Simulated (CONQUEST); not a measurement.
**Run report: SnO, converge calculation (part 1 of 2)**

SnO (P1, 4 atoms in the cell), computed with Kohn-Sham DFT of a periodic cell, PBE, PseudoDojo NC PBE (CONQUEST 1.3).

The structure derives from a Materials Project entry. The run did not end well. It belongs to a series of runs on one base structure; here: l_range = 8.

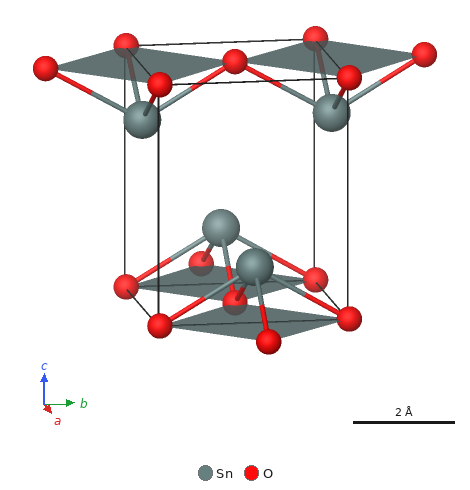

**Figure 1.** The input geometry (polyhedral view of the cell of the calculation, seen slightly off an axis; polyhedra are completed across the faces of the cell). An atom can appear more than once, as a periodic image.

What the run reported

| quantity | value |
| --- | --- |
| outcome | stopped at the time limit |
| space group (tolerance 0.01 Å) | P1 (1) |
| hardware | 1 thread of Intel Xeon @ 2.50GHz (Skylake/Cascade Lake), 16 GiB of memory available, shared host |

Settings chosen away from the usual ones: l_range = 8. The run was cut off by its time limit, so the output is incomplete. Notes on the run: InvS: truncation error reached after  12 iterations. Points of doubt noted for this run: small atomic basis.

The input
```
IO.Title SnO
IO.Coordinates coords.dat
IO.FractionalAtomicCoords T
IO.Iprint 2
IO.Iprint_init 1
General.NumberOfSpecies 2
General.PseudopotentialType hamann
AtomMove.TypeOfRun static
AtomMove.FullStress T
Grid.GridCutoff 150
DM.SolutionMethod ordern
DM.L_range 8
DM.LVariations 60
minE.LTolerance 1e-6
minE.SCTolerance 1e-5
SC.MaxIters 30
IO.AtomChargeOutput T
%block ChemicalSpeciesLabel
1 118.710 Sn
2 16.000 O
%endblock
```

Launched with:
```bash
OMP_NUM_THREADS=1 Conquest
```

The program's output
```
Simulation cell dimensions:     7.2068 a0 x     7.2068 a0 x     9.2349 a0

      Atomic coordinates (a0)
         Atom         X         Y         Z  Species
            1    7.1756    3.6696    2.1262        1
            2    3.6088    0.0230    7.1580        1
            3    0.0248    0.0493    0.0176        2
            4    3.5719    3.5570    0.0149        2
        This calculation includes non-local pseudopotentials,
         with a maximum core radius of      7.58370955

WARNING: S range greater than L !     15.855046874920      8.000000000000

    Job title: SnO
    Job to be run: static calculation

    Ground state search:
      Support functions represented with PAO basis
      1:1 PAO to SF mapping
      Non-spin-polarised electrons
      Solving for the K matrix using order N with LNV

    Integration grid size:     40 x   40 x   60

    Integration grid spacing:  0.180 a0 x 0.180 a0 x 0.154 a0

    Number of species:  2
    --------------------------------------------------------
    |   #  mass (au)  Charge (e)  SF Rad (a0)  NSF  Label  |
    --------------------------------------------------------
    |   1    118.710      14.000        7.928    9  Sn     |
    |   2     16.000       6.000        5.225    4  O      |
    --------------------------------------------------------
          SCF tolerance:                 0.00001000
          SCF iterations:                30
          O(N) tolerance:                0.00000100
          O(N) iterations:               60

          Density Matrix range  =  8.0000 a0

    The functional used will be GGA PBE96

           radial cut-off to be used is taken to be max PAO cut-off radius for this species:    7.583710

           greatest ang. mom. for making density from PAOs:  2

           radial cut-off to be used is taken to be max PAO cut-off radius for this species:    4.914330

           greatest ang. mom. for making density from PAOs:  1
    Minimum blocs/proc is     1500. Maximum blocs/proc is     1500
    set_atom_dens: In set_atomic_density, electrons :      40.000000000000
    InvS: starting loop
    InvS: Iter:   1   omega:      0.92675 deltaomega:      0.92675 R:      0.18880
    InvS: Iter:   2   omega:      0.86591 deltaomega:     -0.06084 R:      0.18249
    InvS: Iter:   3   omega:      0.76856 deltaomega:     -0.09735 R:      0.17193
    InvS: Iter:   4   omega:      0.62822 deltaomega:     -0.14034 R:      0.15544
    InvS: Iter:   5   omega:      0.44987 deltaomega:     -0.17835 R:      0.13154
    InvS: Iter:   6   omega:      0.27087 deltaomega:     -0.17900 R:      0.10207
    InvS: Iter:   7   omega:      0.14652 deltaomega:     -0.12434 R:      0.07507
    InvS: Iter:   8   omega:      0.07566 deltaomega:     -0.07086 R:      0.05395
    InvS: Iter:   9   omega:      0.02901 deltaomega:     -0.04665 R:      0.03341
    InvS: Iter:  10   omega:      0.00614 deltaomega:     -0.02287 R:      0.01537
    InvS: Iter:  11   omega:      0.00225 deltaomega:     -0.00389 R:      0.00930
    InvS: Iter:  12   omega:      0.00329 deltaomega:      0.00104 R:      0.01125
    InvS: truncation error reached after  12 iterations

    Screened ion int: energy:    -144.409291335720 Ha

    new_SC_potl: Starting.  Tolerance:  0.10000E-04

    PulayMixSC: Starting Pulay mixing, A_up =  0.500 A_dn =  0.500
    PulayMixSC: Spin non-polarised calculation.

    FindDM: tol:    0.0000010000  number of L iterations:    60
    InitMcW: electrons:       40.00 orbitals:       52.00
    InitMcW: SX is           25.843310
    InitMcW: SX/no is         0.993973
    InitMcW: mubar, lambda for spin = 1 are:        -0.450842        1.270770
    McWMin: iteration   1 energy for spin 1      -11.162352 Ha mid-point:         0.705704
    McWMin: iteration   2 energy for spin 1      -11.289575 Ha mid-point:         0.726410
    McWMin: iteration   3 energy for spin 1      -11.433729 Ha mid-point:         0.731112
    McWMin: iteration   4 energy for spin 1      -11.596050 Ha mid-point:         0.730726
    McWMin: iteration   5 energy for spin 1      -11.777317 Ha mid-point:         0.726482
    McWMin: iteration   6 energy for spin 1      -11.978149 Ha mid-point:         0.720498
    McWMin: iteration   7 energy for spin 1      -12.200842 Ha mid-point:         0.719777
    McWMin: iteration   8 energy for spin 1      -12.448467 Ha mid-point:         0.728693
    McWMin: iteration   9 energy for spin 1      -12.711035 Ha mid-point:         0.719181
    McWMin: iteration  10 energy for spin 1      -12.965895 Ha mid-point:         0.667388
    McWMin: iteration  11 energy for spin 1      -13.179573 Ha mid-point:         0.614779
    McWMin: iteration  12 energy for spin 1      -13.335215 Ha mid-point:         0.581053
    McWMin: iteration  13 energy for spin 1      -13.433080 Ha mid-point:         0.543787
    McWMin: iteration  14 energy for spin 1      -13.483175 Ha mid-point:         0.517725
    McWMin: iteration  15 energy for spin 1      -13.506351 Ha mid-point:         0.495495
    McWMin: iteration  16 energy for spin 1      -13.516220 Ha mid-point:         0.471248
    McWMin: iteration  17 energy for spin 1      -13.518600 Ha mid-point:         0.453200
    McWMin: rounding error found, spin:   1        0.453200      -13.518600        0.443856      -13.515409
    McWMin: after  18 iterations, energy is       -27.030818 Ha

    earlyDM: starting
    earlyDM: iteration:   1 Energy:       -26.788032 Ha Residual:     0.707347E+00
    earlyDM: dE        -0.021494 Ha linearity:         0.010253
    earlyDM: iteration:   2 Energy:       -26.809528 Ha Residual:     0.704432E+00
    earlyDM: transition to lateDM after   2 iterations
    lateDM:  iteration:   1 Energy:       -26.809528 Ha Residual:     0.483026E+00
    lateDM: R2 is     0.695059E+00
    lateDM: Residual before electron gradient correction:     0.703848E+00
    lateDM: New residual:     0.483066E+00
    lateDM:  iteration:   2 Energy:       -26.816184 Ha Residual:     0.483066E+00
    lateDM: R2 is     0.695078E+00
    lateDM: Residual before electron gradient correction:     0.766673E+00
    lateDM: New residual:     0.511759E+00
    lateDM:  iteration:   3 Energy:       -26.808984 Ha Residual:     0.511759E+00
    lateDM: R2 is     0.715326E+00
    lateDM: Residual before electron gradient correction:     0.621238E+00
    lateDM: New residual:     0.356788E+00
    lateDM:  iteration:   4 Energy:       -26.632250 Ha Residual:     0.356788E+00
    lateDM: R2 is     0.602827E+00
    lateDM: Residual before electron gradient correction:     0.657423E+00
    lateDM: New residual:     0.335711E+00
    lateDM:  iteration:   5 Energy:       -26.642355 Ha Residual:     0.335711E+00
    lateDM: R2 is     0.580287E+00
    lateDM: Residual before electron gradient correction:     0.121947E+01
    lateDM: New residual:     0.243336E+00
    lateDM:  iteration:   6 Energy:       -26.579053 Ha Residual:     0.243336E+00
    lateDM: R2 is     0.495610E+00
    lateDM: Residual before electron gradient correction:     0.143770E+01
    lateDM: New residual:     0.225893E+00
    lateDM:  iteration:   7 Energy:       -26.663605 Ha Residual:     0.225893E+00
    lateDM: R2 is     0.481897E+00
    lateDM: Residual before electron gradient correction:     0.140788E+01
    lateDM: New residual:     0.212709E+00
    lateDM:  iteration:   8 Energy:       -26.717931 Ha Residual:     0.212709E+00
    lateDM: R2 is     0.466390E+00
    lateDM: Residual before electron gradient correction:     0.133200E+01
    lateDM: New residual:     0.207512E+00
    lateDM:  iteration:   9 Energy:       -26.696563 Ha Residual:     0.207512E+00
    lateDM: R2 is     0.455617E+00
    lateDM: Residual before electron gradient correction:     0.123448E+01
    lateDM: New residual:     0.204127E+00
    lateDM:  iteration:  10 Energy:       -26.746682 Ha Residual:     0.204127E+00
    lateDM: R2 is     0.451115E+00
    lateDM: Residual before electron gradient correction:     0.159105E+01
    lateDM: New residual:     0.204416E+00
    lateDM:  iteration:  11 Energy:       -26.813527 Ha Residual:     0.204416E+00
    lateDM: R2 is     0.450315E+00
    lateDM: Residual before electron gradient correction:     0.153251E+01
    lateDM: New residual:     0.216205E+00
    lateDM:  iteration:  12 Energy:       -26.796622 Ha Residual:     0.216205E+00
    lateDM: R2 is     0.466933E+00
    lateDM: Residual before electron gradient correction:     0.139564E+01
    lateDM: New residual:     0.205169E+00
    lateDM:  iteration:  13 Energy:       -26.806526 Ha Residual:     0.205169E+00
    lateDM: R2 is     0.453226E+00
    lateDM: Residual before electron gradient correction:     0.170116E+01
    lateDM: New residual:     0.196109E+00
    lateDM:  iteration:  14 Energy:       -26.835194 Ha Residual:     0.196109E+00
    lateDM: R2 is     0.440551E+00
    lateDM: Residual before electron gradient correction:     0.188203E+01
    lateDM: New residual:     0.189708E+00
    lateDM:  iteration:  15 Energy:       -26.899686 Ha Residual:     0.189708E+00
    lateDM: R2 is     0.436267E+00
    lateDM: Residual before electron gradient correction:     0.200395E+01
    lateDM: New residual:     0.186838E+00
    lateDM:  iteration:  16 Energy:       -26.930789 Ha Residual:     0.186838E+00
    lateDM: R2 is     0.433408E+00
    lateDM: Residual before electron gradient correction:     0.237040E+01
    lateDM: New residual:     0.155017E+00
    lateDM:  iteration:  17 Energy:       -26.953975 Ha Residual:     0.155017E+00
    lateDM: R2 is     0.393038E+00
    lateDM: Residual before electron gradient correction:     0.300900E+01
    lateDM: New residual:     0.140182E+00
    lateDM:  iteration:  18 Energy:       -27.047271 Ha Residual:     0.140182E+00
    lateDM: R2 is     0.378716E+00
    lateDM: Residual before electron gradient correction:     0.301119E+01
    lateDM: New residual:     0.141533E+00
    lateDM:  iteration:  19 Energy:       -27.037560 Ha Residual:     0.141533E+00
    lateDM: R2 is     0.376751E+00
    lateDM: Residual before electron gradient correction:     0.324823E+01
    lateDM: New residual:     0.126509E+00
    lateDM:  iteration:  20 Energy:       -27.082522 Ha Residual:     0.126509E+00
    lateDM: R2 is     0.349042E+00
    lateDM: Residual before electron gradient correction:     0.343281E+01
    lateDM: New residual:     0.111068E+00
    lateDM:  iteration:  21 Energy:       -27.186847 Ha Residual:     0.111068E+00
    lateDM: R2 is     0.342826E+00
    lateDM: Residual before electron gradient correction:     0.313933E+01
    lateDM: New residual:     0.108884E+00
    lateDM:  iteration:  22 Energy:       -27.160208 Ha Residual:     0.108884E+00
    lateDM: R2 is     0.330654E+00
    lateDM: Residual before electron gradient correction:     0.312170E+01
    lateDM: New residual:     0.108987E+00

    lateDM: reset since failed to reduce residual after  22 iterations with energy and residual:       -27.157181 Ha     0.108987E+00

    earlyDM: starting
    earlyDM: iteration:   1 Energy:       -27.157181 Ha Residual:     0.312170E+01
    earlyDM: dE        -0.004879 Ha linearity:         0.010284
    earlyDM: iteration:   2 Energy:       -27.162036 Ha Residual:     0.315403E+01
    earlyDM: transition to lateDM after   2 iterations
    lateDM:  iteration:   1 Energy:       -27.162036 Ha Residual:     0.109159E+00
    lateDM: R2 is     0.330830E+00
    lateDM: Residual before electron gradient correction:     0.303298E+01
    lateDM: New residual:     0.108531E+00
    lateDM:  iteration:   2 Energy:       -27.143843 Ha Residual:     0.108531E+00
    lateDM: R2 is     0.328989E+00
    lateDM: Residual before electron gradient correction:     0.278446E+01
    lateDM: New residual:     0.864895E-01
    lateDM:  iteration:   3 Energy:       -27.177173 Ha Residual:     0.864895E-01
    lateDM: R2 is     0.283643E+00
    lateDM: Residual before electron gradient correction:     0.316393E+01
    lateDM: New residual:     0.616897E-01
    lateDM:  iteration:   4 Energy:       -27.310643 Ha Residual:     0.616897E-01
    lateDM: R2 is     0.256318E+00
    lateDM: Residual before electron gradient correction:     0.286440E+01
    lateDM: New residual:     0.534161E-01
    lateDM:  iteration:   5 Energy:       -27.305465 Ha Residual:     0.534161E-01
    lateDM: R2 is     0.229715E+00
    lateDM: Residual before electron gradient correction:     0.287544E+01
    lateDM: New residual:     0.465294E-01
    lateDM:  iteration:   6 Energy:       -27.343967 Ha Residual:     0.465294E-01
    lateDM: R2 is     0.219006E+00
    lateDM: Residual before electron gradient correction:     0.275212E+01
    lateDM: New residual:     0.454756E-01
    lateDM:  iteration:   7 Energy:       -27.330446 Ha Residual:     0.454756E-01
    lateDM: R2 is     0.212760E+00
    lateDM: Residual before electron gradient correction:     0.270150E+01
    lateDM: New residual:     0.395084E-01
    lateDM:  iteration:   8 Energy:       -27.352767 Ha Residual:     0.395084E-01
    lateDM: R2 is     0.197364E+00
    lateDM: Residual before electron gradient correction:     0.273699E+01
    lateDM: New residual:     0.382072E-01
    lateDM:  iteration:   9 Energy:       -27.380097 Ha Residual:     0.382072E-01
    lateDM: R2 is     0.197113E+00
    lateDM: Residual before electron gradient correction:     0.276347E+01
    lateDM: New residual:     0.374910E-01
    lateDM:  iteration:  10 Energy:       -27.375309 Ha Residual:     0.374910E-01
    lateDM: R2 is     0.193459E+00
    lateDM: Residual before electron gradient correction:     0.288584E+01
    lateDM: New residual:     0.371217E-01
    lateDM:  iteration:  11 Energy:       -27.388579 Ha Residual:     0.371217E-01
    lateDM: R2 is     0.194250E+00
    lateDM: Residual before electron gradient correction:     0.286190E+01
    lateDM: New residual:     0.367683E-01
    lateDM:  iteration:  12 Energy:       -27.386389 Ha Residual:     0.367683E-01
    lateDM: R2 is     0.191510E+00
    lateDM: Residual before electron gradient correction:     0.294277E+01
    lateDM: New residual:     0.344417E-01
    lateDM:  iteration:  13 Energy:       -27.397182 Ha Residual:     0.344417E-01
    lateDM: R2 is     0.186313E+00
    lateDM: Residual before electron gradient correction:     0.293649E+01
    lateDM: New residual:     0.344354E-01
    lateDM:  iteration:  14 Energy:       -27.396768 Ha Residual:     0.344354E-01
    lateDM: R2 is     0.185574E+00
    lateDM: Residual before electron gradient correction:     0.291353E+01
    lateDM: New residual:     0.344297E-01
    lateDM:  iteration:  15 Energy:       -27.394468 Ha Residual:     0.344297E-01
    lateDM: R2 is     0.185560E+00
    lateDM: Residual before electron gradient correction:     0.281006E+01
    lateDM: New residual:     0.331602E-01
    lateDM:  iteration:  16 Energy:       -27.391171 Ha Residual:     0.331602E-01
    lateDM: R2 is     0.181569E+00
    lateDM: Residual before electron gradient correction:     0.267427E+01
    lateDM: New residual:     0.290291E-01
    lateDM:  iteration:  17 Energy:       -27.409682 Ha Residual:     0.290291E-01
    lateDM: R2 is     0.171754E+00
    lateDM: Residual before electron gradient correction:     0.262236E+01
    lateDM: New residual:     0.288521E-01

    lateDM: reset since failed to reduce residual after  17 iterations with energy and residual:       -27.409312 Ha     0.288521E-01

    earlyDM: starting
    earlyDM: iteration:   1 Energy:       -27.409312 Ha Residual:     0.262236E+01
    earlyDM: dE        -0.001292 Ha linearity:         0.010367
    earlyDM: iteration:   2 Energy:       -27.410597 Ha Residual:     0.262425E+01
    earlyDM: transition to lateDM after   2 iterations
    lateDM:  iteration:   1 Energy:       -27.410597 Ha Residual:     0.288640E-01
    lateDM: R2 is     0.169988E+00
    lateDM: Residual before electron gradient correction:     0.262014E+01
    lateDM: New residual:     0.288219E-01
    lateDM:  iteration:   2 Energy:       -27.407596 Ha Residual:     0.288219E-01
    lateDM: R2 is     0.169717E+00
    lateDM: Residual before electron gradient correction:     0.264552E+01
    lateDM: New residual:     0.262356E-01
    lateDM:  iteration:   3 Energy:       -27.398268 Ha Residual:     0.262356E-01
    lateDM: R2 is     0.160431E+00
    lateDM: Residual before electron gradient correction:     0.269134E+01
    lateDM: New residual:     0.254096E-01
    lateDM:  iteration:   4 Energy:       -27.418813 Ha Residual:     0.254096E-01
    lateDM: R2 is     0.160934E+00
    lateDM: Residual before electron gradient correction:     0.267757E+01
    lateDM: New residual:     0.242346E-01
    lateDM:  iteration:   5 Energy:       -27.400232 Ha Residual:     0.242346E-01
    lateDM: R2 is     0.154966E+00
    lateDM: Residual before electron gradient correction:     0.285484E+01
    lateDM: New residual:     0.224825E-01
    lateDM:  iteration:   6 Energy:       -27.410596 Ha Residual:     0.224825E-01
    lateDM: R2 is     0.151008E+00
    lateDM: Residual before electron gradient correction:     0.283325E+01
    lateDM: New residual:     0.224092E-01
    lateDM:  iteration:   7 Energy:       -27.405609 Ha Residual:     0.224092E-01
    lateDM: R2 is     0.149508E+00
    lateDM: Residual before electron gradient correction:     0.290512E+01
    lateDM: New residual:     0.202551E-01
    lateDM:  iteration:   8 Energy:       -27.404421 Ha Residual:     0.202551E-01
    lateDM: R2 is     0.142016E+00
    lateDM: Residual before electron gradient correction:     0.303523E+01
    lateDM: New residual:     0.198264E-01
    lateDM:  iteration:   9 Energy:       -27.416399 Ha Residual:     0.198264E-01
    lateDM: R2 is     0.143023E+00
    lateDM: Residual before electron gradient correction:     0.285714E+01
    lateDM: New residual:     0.191070E-01
    lateDM:  iteration:  10 Energy:       -27.402937 Ha Residual:     0.191070E-01
    lateDM: R2 is     0.136313E+00
    lateDM: Residual before electron gradient correction:     0.289861E+01
    lateDM: New residual:     0.169073E-01
    lateDM:  iteration:  11 Energy:       -27.421286 Ha Residual:     0.169073E-01
    lateDM: R2 is     0.130575E+00
    lateDM: Residual before electron gradient correction:     0.289487E+01
    lateDM: New residual:     0.169043E-01
    lateDM:  iteration:  12 Energy:       -27.421143 Ha Residual:     0.169043E-01
    lateDM: R2 is     0.130018E+00
    lateDM: Residual before electron gradient correction:     0.289501E+01
    lateDM: New residual:     0.169020E-01
    lateDM:  iteration:  13 Energy:       -27.421070 Ha Residual:     0.169020E-01
    lateDM: R2 is     0.130007E+00
    lateDM: Residual before electron gradient correction:     0.292545E+01
    lateDM: New residual:     0.168887E-01
    lateDM:  iteration:  14 Energy:       -27.423545 Ha Residual:     0.168887E-01
    lateDM: R2 is     0.130074E+00
    lateDM: Residual before electron gradient correction:     0.291346E+01
    lateDM: New residual:     0.168900E-01
```
